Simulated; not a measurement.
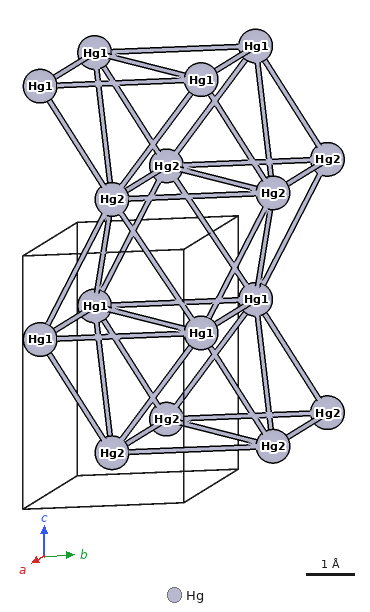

This is a symmetric starting cell of Hg. A ball-and-stick model of the cell of the calculation, repeated 2 × 2 × 2 with one cell outlined, seen slightly off an axis.

These are results of DFT PBEsol, scalar-relativistic, plane waves, PAW, not measurements. (plane-wave cutoff 420 eV; k-point mesh 12 × 12 × 8; occupations gaussian; smearing width 0.05 eV; no spin polarisation)

Change: The cell is strained by −0.4 % along c and +1.1 % across it (volume +1.9 %), the atoms keeping their fractional coordinates. No relaxation follows. The starting cell wasn't computed here and needn't be at equilibrium, so the pressure needn't be due to the change alone.

Input file:
```yaml
crystal:
  lattice:
    - [3.5005126702, 0.0, 0.0]
    - [-1.7502563351, 3.0315328986, 0.0]
    - [0.0, 0.0, 5.4665858456]
  atoms:
    - { symbol: Hg, position: [0.66666667, 0.33333333, 0.75] }
    - { symbol: Hg, position: [0.33333333, 0.66666667, 0.25] }
basis:
  ecutwfc: 420
kpoints:
  mp_grid: { grid: [12, 12, 8] }
hamiltonian:
  xc: pbesol
scf:
  occupations: { method: gaussian, width: 0.05 }
output:
  forces: true
  stress: true
  eigenvalues: true
```

**What does the calculation give for the changed structure?**

The pressure is −2.6 GPa (not all of it need come from the change, since the unchanged cell can be under pressure at this level too). The principal stresses (compression positive) are −2.7 GPa along c and −2.5 GPa across it. All forces vanish by symmetry. Near-neighbour distances before and after: Hg–Hg 3.462 → 3.501 Å, Hg–Hg 3.395 → 3.399 Å. The space group stays P6_3/mmc (No. 194).

The PBEsol single point behind this (2 atoms in its input) needed 8.5 s on one thread (processor not recorded). The program was a development build.
